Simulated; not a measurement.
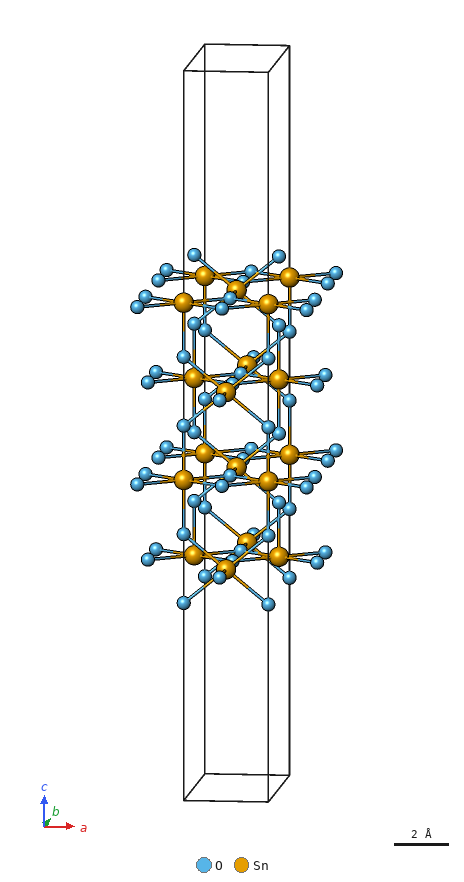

Shown here is a ball-and-stick view of the crystal, taken from the side at a slight tilt. Lines trace the edges of the simulation cell. A few atoms beyond the faces are included.

SnO2, a = 3.20 Å, b = 6.73 Å, c = 27.71 Å, α = 90.00°, β = 90.00°, γ = 90.00°.

Calculation details: DFT r2SCAN, scalar-relativistic, plane waves, PAW; wavefunction cutoff 500 eV, Brillouin-zone sampling on an 8×4×1 mesh, Gaussian smearing of 0.05 eV, no spin polarisation.

Metal or not?

A semiconductor at this level, with a gap of 0.64 eV on the k-mesh (the true edges may lie between mesh points, so the gap can be somewhat smaller).

The initial geometry was a structure based on an entry of the Materials Project, from which, or from its relaxed cell, a slab was cut. Earlier steps of the study, as a rule a relaxation of our own, may have changed the cell and positions, so they can lie some per cent off the listed ones. The program was used for an electronic-structure calculation on it.

At this level of theory the run's own cell isn't at rest (forces up to 2.8 eV/Å), so its distances can differ from those at equilibrium, the more so the softer the solid.

Timing: the r2SCAN single point behind this (24 atoms in its input) needed 4.8 min of wall time on 2 threads of Intel Xeon at 2.5 GHz (Skylake/Cascade Lake), with a peak memory of 2.6 GiB. Launch command: `dft run input.yaml --threads 2 --pin off --max-ram 5120MiB --backend cpu --events-out ev --progress --plain --runs-dir out`. The host was shared with other jobs. The program was a development build.
